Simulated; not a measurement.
```
Ir O
1.0
     0.00000    4.47149    0.00000
     0.00000    0.00000    4.47149
     3.15357    0.00000    0.00000
Ir O
2 4
Direct
  0.00000 0.00000 0.00000
  0.50000 0.50000 0.50000
  0.30878 0.30878 0.00000
  0.80878 0.19122 0.50000
  0.69122 0.69122 0.00000
  0.19122 0.80878 0.50000
```

Space group P4₂/mnm; computed without spin polarisation.

All numbers below come from an electronic-structure code, DFT PBEsol, scalar-relativistic, plane waves, PAW.

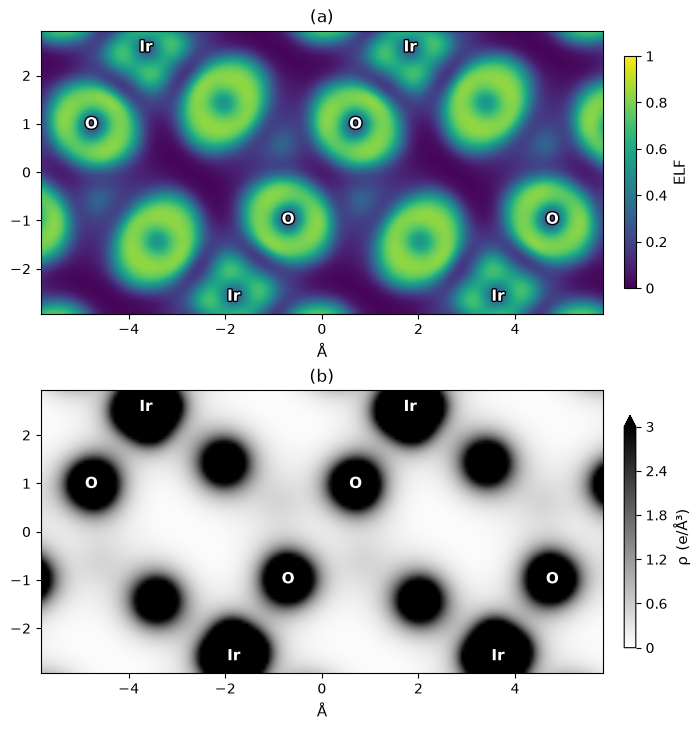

IrO2. (a) ELF; (b) valence pseudo-density on the (111) plane of the conventional cell.

In a PAW calculation such maps are meaningful between the atoms, not at the nuclei.

What do the fields say about this system?

Answer.
- The plane passes through Ir and O nuclei.
- Atoms just off the plane (O, 0.3 Å away) can leave unmarked features too.
- Ir–O (1.95 Å): ρ at the midpoint is about 0.99 e/Å³; the ELF peaks at about 0.85 in the valence shell of O, 0.6 Å from its nucleus, and is about 0.20 at the midpoint; no localised pair shows between them.
- Between the atoms the lowest density in this plane is 0.04 e/Å³.
- The features right at Ir lie inside the PAW spheres, where the map follows smoothed inner orbitals and isn't to be read closely.

Timing: a run of the PBEsol single point behind this (6 atoms in its input) took 2.3 s of wall time on 2 threads of AMD EPYC 9R45 (Zen 5), with a peak memory of 0.46 GiB. Command: `dft run input.yaml --threads 2 --pin off --max-ram 5120MiB --backend cpu --events-out ev --progress --plain --runs-dir out`. The host was shared, so the time is rough. The program was a development build.
